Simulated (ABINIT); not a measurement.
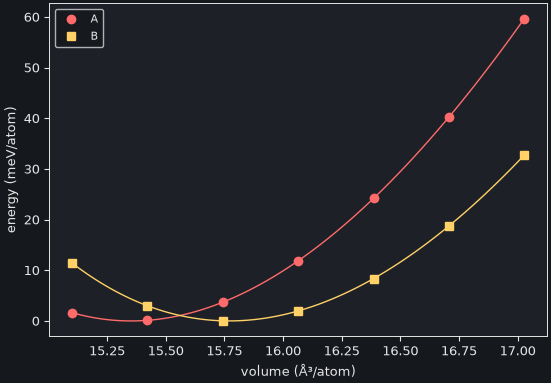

The figure compares two calculations of the energy against volume, each curve from its own zero. The first is for TiAl, space group Pm-3m (No. 221).

The cell holds 2 atoms.

Method: plane-wave DFT, no spin polarisation; energies at scaled volumes of the given cell, shape and fractions fixed, counted from the fit's minimum, third-order Birch-Murnaghan fit (ABINIT 10.8.3). Level: LDA.

k mesh 8×8×8; occupations Fermi–Dirac; smearing width 0.05 eV; potentials JTH PAW PBE v2.0; wave cutoff 489.8 eV; program settings ecut fine grid 979.61 eV.

In the second, the level changes from LDA to AM05.

### Which of A and B is the second calculation, and what did the change do?

B. The equilibrium volume rises from 15.35 to 15.77 Å³/atom (+2.7 %) and the bulk modulus falls from 124 to 119 GPa (−4.0 %).

For both, limits of the calculation: pressures at fixed basis lie under the slope of the energies.

V0 and the bulk modulus come from third-order Birch–Murnaghan fits.

Wall times with 2 atoms in the input: LDA equation of state, 45 s; AM05 equation of state, 75 s. They ran on one thread of Arm Neoverse V1. Launch command: `abinit run.abi > log 2>&1`. The times give a sense of scale, and aren't a controlled comparison. The hosts were shared with other jobs, which can slow a run.
